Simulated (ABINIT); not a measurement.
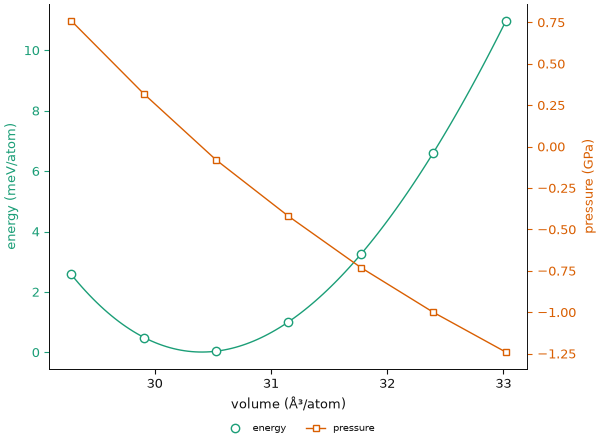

The picture above shows the energy and pressure against volume for KCl, space group Fm-3m (No. 225).

Cell as given: a = 4.450 Å, b = 4.450 Å, c = 4.450 Å, α = 60.00°, β = 60.00°, γ = 60.00°; 2 atoms.

How it was computed, with ABINIT 10.8.3: plane-wave DFT, no spin polarisation; energies at scaled volumes of the given cell, shape and fractions fixed, counted from the fit's minimum, third-order Birch-Murnaghan fit. Level: PBEsol.

k mesh 7×7×7; occupations Fermi–Dirac; smearing width 0.05 eV; potentials PseudoDojo NC SR PBEsol v0.4.1 standard; wave cutoff 1007 eV.

Tabulate the plotted points.

```csv
volume (Å³/atom),energy (meV/atom),pressure (GPa)
29.28,2.58,0.76
29.90,0.49,0.32
30.53,0.03,-0.08
31.15,1.00,-0.42
31.77,3.25,-0.73
32.40,6.61,-1.00
33.02,10.98,-1.24
```

Limits of the calculation: pressures at fixed basis lie under the slope of the energies.

Time and hardware: the PBEsol equation of state behind this (2 atoms in its input) took 36 s of wall time on 4 MPI ranks of AMD EPYC 9R45 (Zen 5). Launch command: `mpirun --bind-to none -np 4 abinit run.abi > log 2>&1`. The host was shared, so the time is rough.
